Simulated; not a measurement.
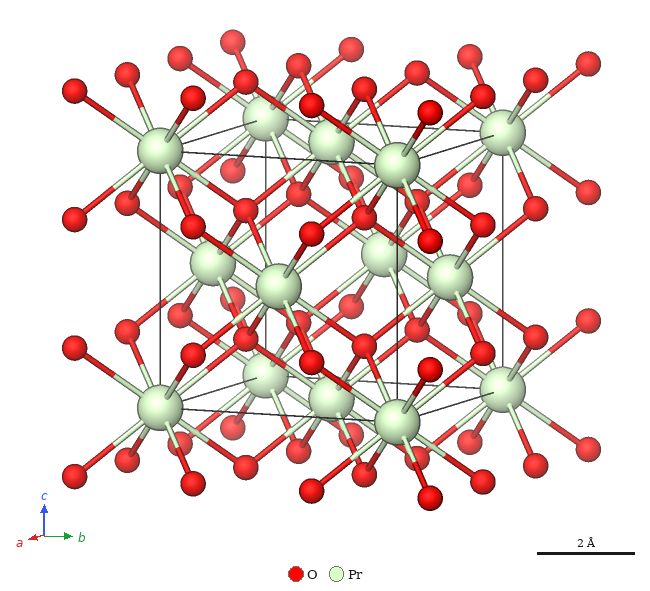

This ball-and-stick model is shown slightly off an axis. The outline marks the conventional unit cell. Neighbours across the faces are drawn wherever a bond reaches them.

Unit-cell dimensions: a = 5.40 Å, b = 5.40 Å, c = 5.40 Å, α = 90.00°, β = 90.00°, γ = 90.00°.

A stick is drawn for O–Pr up to 2.95 Å (cut-off distances).

The composition is PrO$_{2}$.

Which Bravais lattice does it have?

Face-centred cubic.

What is the Hermann-Mauguin symbol of the space group?

Fm-3m (No. 225), with O on 8c and Pr on 4a.

Structure type?

Fluorite (CaF₂ type).

What is Pr bonded to?

Eight O in a cubic arrangement at about 2.3 Å.

Starting structure: a structure as deposited in the Crystallography Open Database. Earlier steps of the study may have refined or changed the cell and positions. It was the input of a calculation with the program.

At this level of theory the cell isn't at rest (compressed, at 10 GPa), so its distances can differ from those at equilibrium, the more so the softer the solid.

Time and hardware: the run behind this (3 atoms in its input) took 6.5 s on 2 threads of Arm Neoverse V1, with a peak memory of 0.32 GiB. The command was `dft run input.yaml --threads 2 --pin off --max-ram 5120MiB --backend cpu --events-out ev --progress --plain --runs-dir out`. The host was shared, and the program was a development build.
